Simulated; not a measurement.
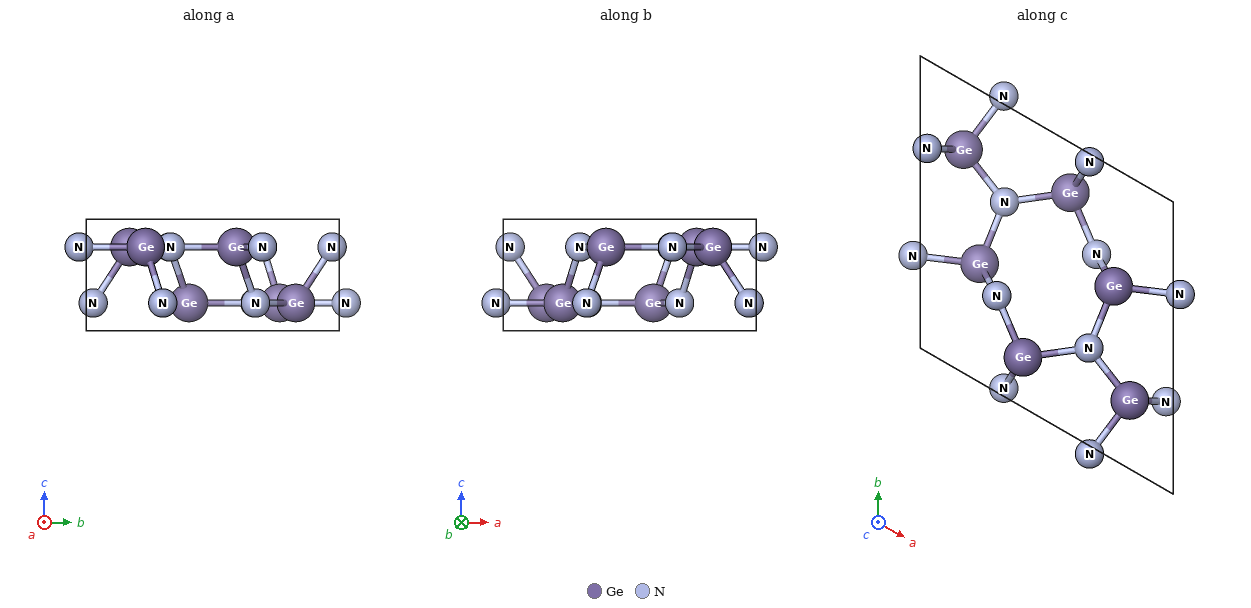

A ball-and-stick picture of a crystal structure, seen along the a axis, along the b axis and along the c axis. One conventional unit cell is outlined, and atoms on its boundary appear in each equivalent place.

The cell measures a = 8.044 Å, b = 8.044 Å, c = 3.080 Å, α = 90.00°, β = 90.00°, γ = 120.00°.

Counted as bonded: Ge–N up to 2.31 Å (cut-off distances).

### What composition does the cell have?

Ge$_{3}$N$_{4}$. The cell holds 6 Ge, 8 N, counting shared atoms by their share.

### Determine the space group.

P6_3/m (No. 176), with Ge on 6h, N on 2c and N on 6h.

### How is N coordinated?

Each N has three Ge in a distorted trigonal planar arrangement at about 1.8 Å.

### How far does the bonding extend?

The bonds build a three-dimensional framework.

Starting structure: a structure listed in the Materials Project. Earlier steps of the study may have refined or changed the cell and positions. A calculation with the program used it as input.

Cost: the PBE0 single point behind this (14 atoms in its input) took 2.2 min (wall time) on one NVIDIA H100 GPU, with 2 threads of AMD EPYC 7R13 (Zen 3). The host was shared with other jobs. The program was a development build.
